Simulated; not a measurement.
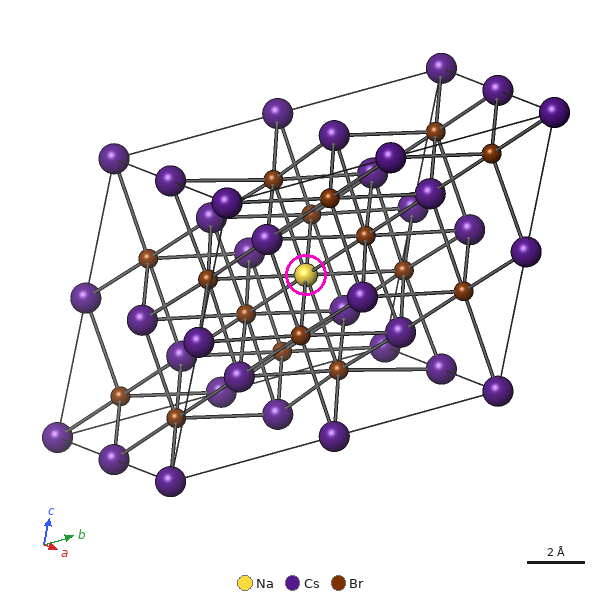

The crystal in a ball-and-stick representation, seen slightly off an axis. The supercell is drawn as a box. The host is CsBr, in a cell of 32 sites, and the cell is neutral. A ring marks the defect's site.

Where does the cell differ from the host, and how?

Sodium on a caesium site (a substitutional impurity). It is bonded to eight Br in a cubic arrangement at about 3.7 Å.

The atoms were relaxed in the host's cell with DFT PBE, scalar-relativistic, plane waves, PAW.

Time and hardware: the PBE relaxation behind this (32 atoms in its input) needed 50 s on 4 threads of Arm Neoverse V1, with a peak memory of 3.6 GiB. The machine was shared with other jobs. The program was a development build.
